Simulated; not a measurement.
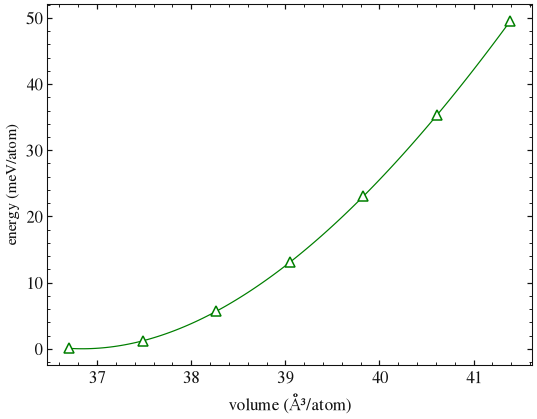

The plot gives the computed energy against volume for Ge, space group P6_3mc (No. 186).

Starting cell:
```cif
data_structure
_symmetry_space_group_name_H-M 'P 1'
_symmetry_Int_Tables_number 1
_cell_length_a 4.0504
_cell_length_b 4.0504
_cell_length_c 10.9934
_cell_angle_alpha 90.000
_cell_angle_beta 90.000
_cell_angle_gamma 120.000
_cell_volume 156.19
loop_
_atom_site_label
_atom_site_type_symbol
_atom_site_fract_x
_atom_site_fract_y
_atom_site_fract_z
_atom_site_occupancy
Ge1 Ge 0.66667 0.33333 0.41485 1
Ge2 Ge 0.33333 0.66667 0.91485 1
Ge3 Ge 0.00000 0.00000 0.47745 1
Ge4 Ge 0.00000 0.00000 0.97745 1
```

Method: plane-wave DFT, no spin polarisation; energies at scaled volumes of the given cell, shape and fractions fixed, counted from the fit's minimum, third-order Birch-Murnaghan fit. Level: r2SCAN.

```
       setting        value
        k mesh        6×6×2
   occupations  Fermi–Dirac
smearing width      0.05 eV
    potentials   built-in PAW
   wave cutoff       500 eV
density cutoff      2000 eV
```

From this curve and the settings, what does the calculation give for the pressure at the same points?

The pressure falls from 0.13 GPa at volume 36.70 Å³/atom to −3.11 GPa at 41.39 Å³/atom, and changes sign near 36.85 Å³/atom.

| volume (Å³/atom) | pressure (GPa) |
| --- | --- |
| 36.70 | 0.13 |
| 37.49 | −0.59 |
| 38.27 | −1.23 |
| 39.05 | −1.79 |
| 39.83 | −2.29 |
| 40.61 | −2.73 |
| 41.39 | −3.11 |

Note: the fit and the printed pressures may not fully agree, or the minimum may lie near the end of the range; the atomic fractions, and in a volume scan the shape, are frozen while scaling, which makes layered, chain and framework solids too stiff.

Cost: a run of the r2SCAN equation of state behind this (4 atoms in its input) needed 56 s on one thread of Intel Xeon at 2.3 GHz. The host was shared with other jobs. The program was a development build.
